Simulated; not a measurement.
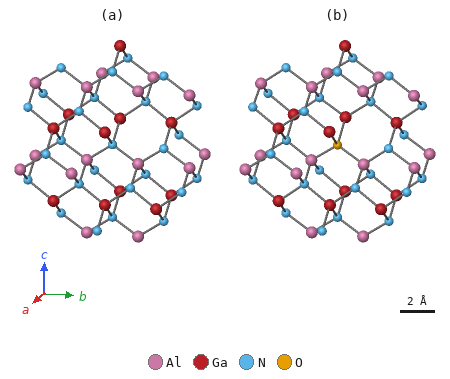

Left: perfect AlGaN₂. Right: the same region with one point defect, after relaxing the atoms in a supercell of 32 sites. A ball-and-stick model of the atoms within 6.0 Å of one point, in a slice 5.0 Å thick across the line of sight, seen slightly off an axis.

All numbers below come from DFT PBE, scalar-relativistic, plane waves, PAW. Settings: plane-wave cutoff 420 eV; k-point mesh 2 × 2 × 2; occupations gaussian; smearing width 0.01 eV; mesh shifted by (0.5, 0.5, 0.5); no spin polarisation. The cell is small and the k-mesh coarse, so the numbers are rough. A uniform background neutralises the charged cell. The axes drawn are those of the host's conventional cell.

What kind of defect was made?

A nitrogen atom is replaced by oxygen.

The charge state of the cell is +1.

What does the relaxation do around it?

In the host the N atom has 2 Al at 1.91 Å, 2 Ga at 1.97 Å; the O atom ends with 2 Al at 1.93 Å, 2 Ga at 2.10 Å. Of the host's atoms, a gallium atom moves furthest from its site, by 0.11 Å.

Wall time of the runs with 32 atoms in the input, where recorded: PBE single point, 12 s; PBE relaxation, 67 s. They ran on 4 threads of Arm Neoverse N1. This isn't a like-for-like benchmark. The machines were shared with other jobs. The program was a development build.
